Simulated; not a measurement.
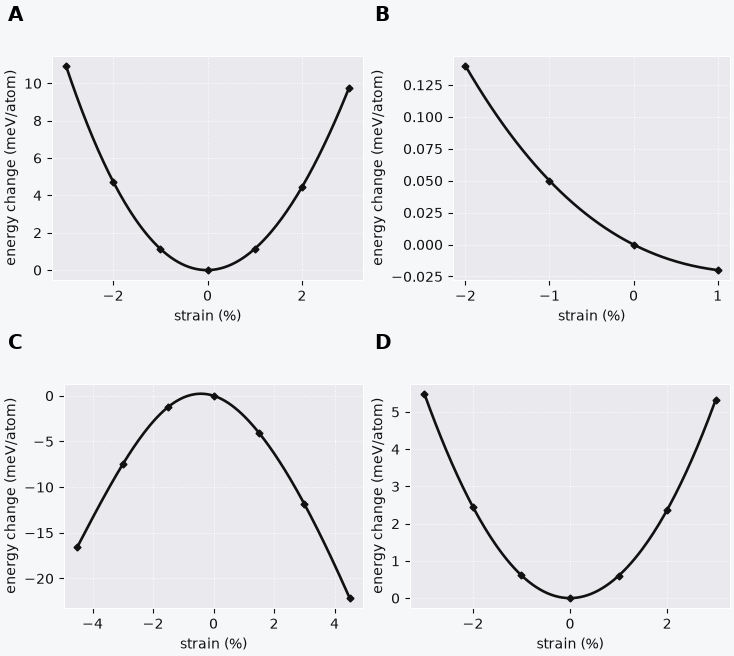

Each panel shows the energy change against strain for one of these solids: CdBr₂, P6_3mc (No. 186), 30.5 Å³/atom, strain kind biaxial ab; F, C2/c (No. 15), 14.2 Å³/atom, strain kind uniaxial c; TiPd, Pm-3m (No. 221), 15.7 Å³/atom, strain kind biaxial ab; ZnPt₃, Pm-3m (No. 221), 14.8 Å³/atom, strain kind uniaxial a.

Computed with an electronic-structure code: energy, stress and cell of a relaxed crystal along a series of strains, atoms and what the cell freedom names relaxed within the symmetry; stress is positive in compression; plane waves with PAW datasets, Γ-centred k mesh; energies extrapolated to zero smearing. Level: r2SCAN, no spin polarisation.

Which panel belongs to which solid?

A is CdBr₂ (energy change from 0.00 meV/atom to 10.94 meV/atom); B is F (energy change from −0.02 meV/atom to 0.14 meV/atom); C is TiPd (energy change from −22.15 meV/atom to 0.00 meV/atom); D is ZnPt₃ (energy change from 0.00 meV/atom to 5.49 meV/atom).

For F, limits of the calculation: lies under the reference phase in this functional.

For TiPd, limits of the calculation: given cell is unstable to this strain.

Wall-clock times with 2 to 8 atoms in the input: r2SCAN single point (4 runs), 9.8 to 25 s each; r2SCAN cell relaxation (21 runs), 67 s to 5.4 min each. They ran on one thread of various AMD EPYC, Arm Neoverse and Intel Xeon processors. Each time covers all that its run computed. The hosts were shared with other jobs. The program was a development build.
